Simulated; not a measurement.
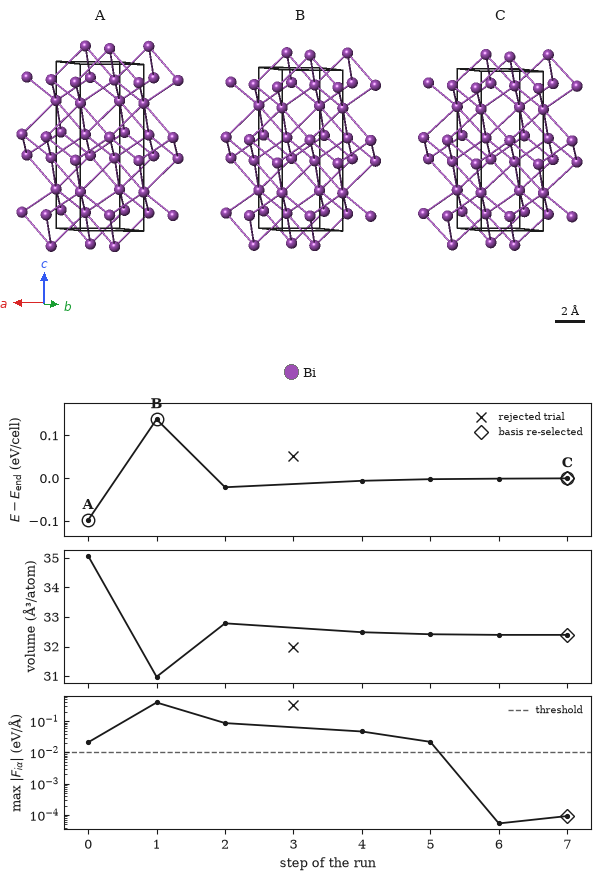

Frames of a relaxation of crystalline Bi (set up in R-3m), marked on the history of the run. A ball-and-stick model of the conventional cell (3 times the calculation's cell), seen from a free direction. Lengths and directions refer to the drawn axes.

The run lets cell and atoms move.

Theory: Kohn-Sham DFT of a periodic cell, r2SCAN, built-in PAW.

The input:
```yaml
crystal:
  lattice:
    - [2.2675, 1.3091417354, 3.938]
    - [-2.2675, 1.3091417354, 3.938]
    - [0.0, -2.6182834708, 3.938]
  atoms:
    - { symbol: Bi, position: [0.766, 0.766, 0.766] }
    - { symbol: Bi, position: [0.234, 0.234, 0.234] }
hamiltonian:
  xc: r2scan
  pseudopotentials: { kind: paw }
kpoints:
  mp_grid: { grid: [7, 7, 7] }
scf:
  occupations: { method: fermi_dirac, width: 0.05 }
output:
  forces: true
  stress: true
  eigenvalues: true
  write_density: true
  write_potential: true
  elf: true
  volumetric_format: npy
relax:
  f_tol: 0.01
  max_steps: 40
  cell: { stress_tol: 0.05, p_target: 5.0 }
```

Run as
```bash
dft run input.yaml --threads 2 --pin off --max-ram 5632MiB --backend cpu --events-out ev --progress --plain --runs-dir out
```

Q: Describe the path.

A: The largest moves relative to the cell, 0.045 Å, are those of Bi atoms. Cell: a = b 4.535 → 4.455 Å (−1.8 %), c 11.814 → 11.309 Å (−4.3 %). Volume −7.6 %. Some distances before and after: Bi–Bi 3.516 → 3.357 Å, Bi–Bi 3.064 → 3.036 Å. Bond angles that change, for instance: Bi–Bi–Bi 80.3° → 83.1°, Bi–Bi–Bi 169.4° → 172.1°. The space group stays R-3m (No. 166). The energy rises by 97.3 meV per cell of the calculation in 5 accepted moves (7 points after the start). With the target pressure of 5 GPa, the enthalpy E + pV changes by −69.7 meV per cell of the calculation. Largest force component: 0.021 eV/Å at the start, under 0.0001 eV/Å at the end. Pressure: 1.19 GPa at the start and 4.99 GPa at the end. The line search rejected the trial step at point 3 of the run, counted from 0. At 1 point the geometry stayed and the basis and grid were re-selected for the new cell (energy shift of 0.7 meV per cell of the calculation at most each time). Energy changes below include the shifts from bases selected anew. From step 0 to 1: Bi atoms move most (0.02 Å), volume −11.7 %, energy +0.235 eV per cell of the calculation. From step 1 to 7: Bi atoms move most (0.02 Å), volume +4.6 %, energy −0.138 eV per cell of the calculation.

Run time: the r2SCAN cell relaxation behind this (2 atoms in its input) took 41 s of wall time on 2 threads of Arm Neoverse V2, with a peak memory of 0.59 GiB. The host was shared with other jobs. The program was a development build.
